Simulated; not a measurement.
```cif
data_structure
_symmetry_space_group_name_H-M 'P 1'
_symmetry_Int_Tables_number 1
_cell_length_a 6.8753
_cell_length_b 6.8753
_cell_length_c 8.4205
_cell_angle_alpha 90.000
_cell_angle_beta 90.000
_cell_angle_gamma 120.000
_cell_volume 344.71
loop_
_atom_site_label
_atom_site_type_symbol
_atom_site_fract_x
_atom_site_fract_y
_atom_site_fract_z
_atom_site_occupancy
Si1 Si 0.00000 0.00000 0.01484 1
Si2 Si 0.66667 0.33333 0.34818 1
Si3 Si 0.33333 0.66667 0.68151 1
Si4 Si 0.33333 0.66667 0.18151 1
Si5 Si 0.00000 0.00000 0.51484 1
Si6 Si 0.66667 0.33333 0.84818 1
Mo1 Mo 0.00000 0.75000 0.25000 1
Mo2 Mo 0.66667 0.08333 0.58333 1
Mo3 Mo 0.33333 0.41667 0.91667 1
Mo4 Mo 0.41667 0.08333 0.08333 1
Mo5 Mo 0.08333 0.41667 0.41667 1
Mo6 Mo 0.75000 0.75000 0.75000 1
Mo7 Mo 0.66667 0.58333 0.08333 1
Mo8 Mo 0.33333 0.91667 0.41667 1
Mo9 Mo 0.00000 0.25000 0.75000 1
Mo10 Mo 0.25000 0.25000 0.25000 1
Mo11 Mo 0.91667 0.58333 0.58333 1
Mo12 Mo 0.58333 0.91667 0.91667 1
Mo13 Mo 0.91667 0.33333 0.08333 1
Mo14 Mo 0.58333 0.66667 0.41667 1
Mo15 Mo 0.25000 0.00000 0.75000 1
Mo16 Mo 0.75000 0.00000 0.25000 1
Mo17 Mo 0.41667 0.33333 0.58333 1
Mo18 Mo 0.08333 0.66667 0.91667 1
```

Space group R3c; changed on purpose from its base cell (all Si atoms moved +0.125 Å, as atom 1 along Cartesian [1 1 1]); not relaxed (largest force 1.2 eV/Å); computed without spin polarisation.

These are results of DFT PBEsol, scalar-relativistic, plane waves, PAW, not measurements.

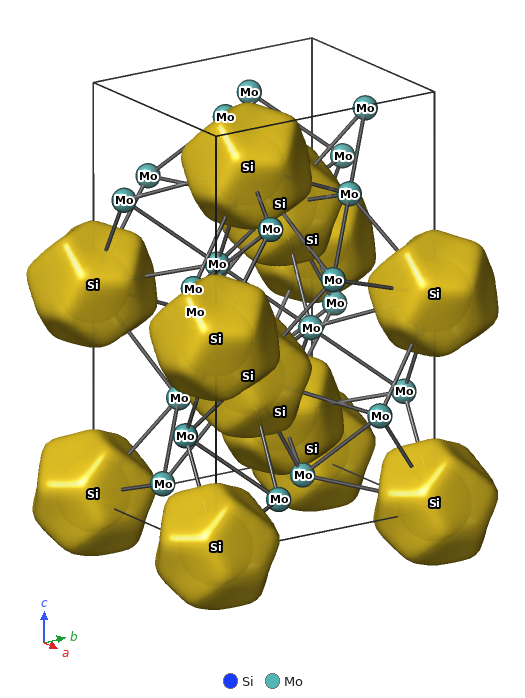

SiMo$_{3}$. Isosurface of the ELF at 0.55 (yellow), seen slightly off an axis. Only the valence region is drawn (cores and ρ < 0.01 e/Å³ removed). Sticks mark near contacts.

In a PAW calculation such maps are meaningful between the atoms, not at the nuclei.

### Describe the localisation domains.

The surface consists of six regions wrapped around Si (the valence shell of each), counted in one cell of 24 atoms. Any copies at cell faces, edges or corners count once.

Values along some short contacts:
Mo–Mo (2.43 Å): the ELF is about 0.30 at the midpoint. Si–Mo (2.62 Å): the ELF peaks at about 0.65 in the valence shell of Si, 0.9 Å from its nucleus, and is about 0.30 at the midpoint.

### Does the calculation make it a metal, or give it a gap?

It is gapless in this calculation (a metal or semimetal).

Timing: the PBEsol single point behind this (8 atoms in its input) took 22 s (wall time) on 2 threads of Intel Xeon Platinum 8488C (Sapphire Rapids), with a peak memory of 0.64 GiB. Command: `dft run input.yaml --threads 2 --pin off --max-ram 5120MiB --backend cpu --events-out ev --progress --plain --runs-dir out`. The host was shared, so the time is rough. The program was a development build.
